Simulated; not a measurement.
System: Ta₂O₅, space group Pmmm (No. 47).

The given structure:
```yaml
crystal:
  lattice:
    - [3.66999, 0.00000, 0.00000]
    - [0.00000, 3.85909, 0.00000]
    - [0.00000, 0.00000, 6.43348]
  atoms:
    - { symbol: Ta, position: [0.50000, 0.00000, 0.50000] }
    - { symbol: Ta, position: [0.00000, 0.00000, 0.00000] }
    - { symbol: O, position: [0.50000, 0.50000, 0.50000] }
    - { symbol: O, position: [0.00000, 0.00000, 0.67925] }
    - { symbol: O, position: [0.00000, 0.50000, 0.00000] }
    - { symbol: O, position: [0.50000, 0.00000, 0.00000] }
    - { symbol: O, position: [0.00000, 0.00000, 0.32075] }
```

How it was computed, with an electronic-structure code: one atom of a crystal moved along a line, all else fixed, by plane-wave density functional theory with PAW datasets, free energies less that of the undisturbed cell; scalar-relativistic. Level: PBEsol, no spin polarisation.

- wave cutoff: 420 eV
- k mesh: 10×10×6
- occupations: Gaussian
- smearing width: 0.03 eV
- k shift: (0, 0, 0) (mesh steps)
- start: relaxed
- moved atom: 1
- direction: (−0.8467, 0, 0.5321) (Cartesian unit vector)

The points at displacement −0.45, −0.15, 0.3 and 0.6 follow from computed ones by symmetry.

Describe the result: the energy change against displacement. The displacement takes the values −0.600, −0.450, −0.300, −0.150, 0.000, 0.075, 0.150, 0.225, 0.300, 0.375, 0.450, 0.525, 0.600 Å.

The energy falls on both sides, so the starting structure is a maximum along this path and is unstable to this distortion. The energy change is 1.95 eV/cell at displacement −0.600 Å and 1.95 eV/cell at 0.600 Å; the lowest computed point is at displacement −0.300 Å (−0.16 eV/cell); there is a further local minimum at 0.300 Å (−0.16 eV/cell); the curve passes over a maximum at 0.000 Å (0.00 eV/cell).

| displacement (Å) | energy change (eV/cell) |
| --- | --- |
| −0.600 | 1.95 |
| −0.450 | 0.26 |
| −0.300 | −0.16 |
| −0.150 | −0.08 |
| 0.000 | 0.00 |
| 0.075 | −0.02 |
| 0.150 | −0.08 |
| 0.225 | −0.15 |
| 0.300 | −0.16 |
| 0.375 | −0.05 |
| 0.450 | 0.26 |
| 0.525 | 0.88 |
| 0.600 | 1.95 |

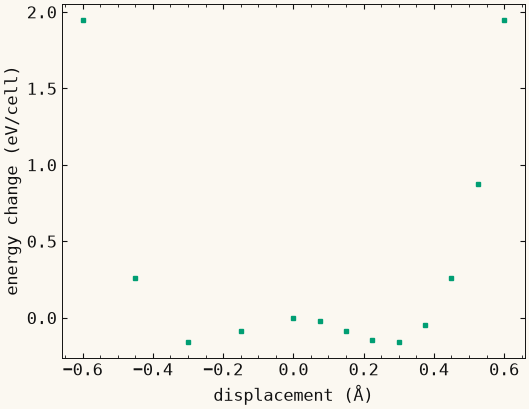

Caveats: atoms far too close at some points of the scan.

Cost: 9 of the runs behind this (PBEsol single point; inputs of 7 atoms) took 6.9 to 23 s of wall time each (median 15 s), on 2 threads of Intel Xeon 6975P-C (Granite Rapids). Launch command: `dft run input.yaml --threads 2 --pin off --max-ram 5120MiB --backend cpu --events-out ev --progress --plain --runs-dir out`. The hosts were shared, and the program was a development build.
